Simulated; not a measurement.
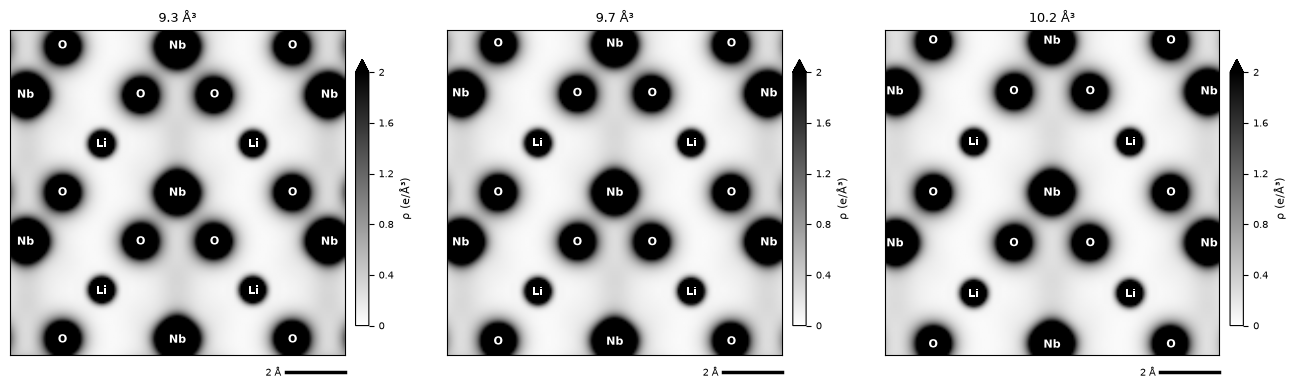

LiNbO2. The valence electron density of cells scaled evenly to different volumes (given per atom above each panel), on the (110) plane of each (indices in the axes of the cell below), at one length scale and on one colour scale.

These are results of Kohn-Sham DFT of a periodic cell, PBEsol, built-in PAW, not measurements.

Core electrons are frozen (PAW), and the valence fields are smoothed inside the atomic spheres.

The largest cell:

```
Nb O Li
1.0
     2.97829    0.00000    0.00000
    -1.48914    2.57927    0.00000
     0.00000    0.00000   10.66413
Nb O Li
2 4 2
Direct
  0.66667 0.33333 0.25000
  0.33333 0.66667 0.75000
  0.66667 0.33333 0.87150
  0.33333 0.66667 0.37150
  0.66667 0.33333 0.62850
  0.33333 0.66667 0.12850
  0.00000 0.00000 0.50000
  0.00000 0.00000 0.00000
```

| volume (Å³/atom) | Nb–O contact in the plane (Å) | ρ at its midpoint (e/Å³) | pressure (GPa) | gap on the mesh (eV) | 
| --- | --- | --- | --- | --- |
| 9.27 | 2.083 | 0.700 | 10.0 | 1.71 | 
| 9.47 | 2.097 | ? | ? | ? | 
| 9.66 | 2.112 | 0.656 | −0.1 | 1.63 | 
| 10.24 | 2.153 | 0.596 | −11.7 | 1.52 | 

### Estimate the missing row, and compare with the calculation.

Over the known rows ln ρ falls by 2.30 per Å of Nb–O distance (a least-squares line), which gives 0.678 e/Å³ at 2.097 Å; the calculation gives 0.677 e/Å³. For the pressure, a straight line in volume between the neighbouring rows gives 4.8 GPa; the calculation gives 4.7. For the gap on the mesh, a straight line in volume between the neighbouring rows gives 1.67 eV; the calculation gives 1.67.

Time and hardware: 4 timed runs behind this (PBEsol single point; inputs of 8 atoms) needed 0.98 to 2 s of wall time each, on 4 threads of Intel Xeon Platinum 8488C (Sapphire Rapids). Launch command: `dft run input.yaml --threads 4 --pin off --max-ram 11264MiB --backend cpu --events-out ev --progress --plain --runs-dir out`. The hosts were shared, so the times are rough. The program was a development build.
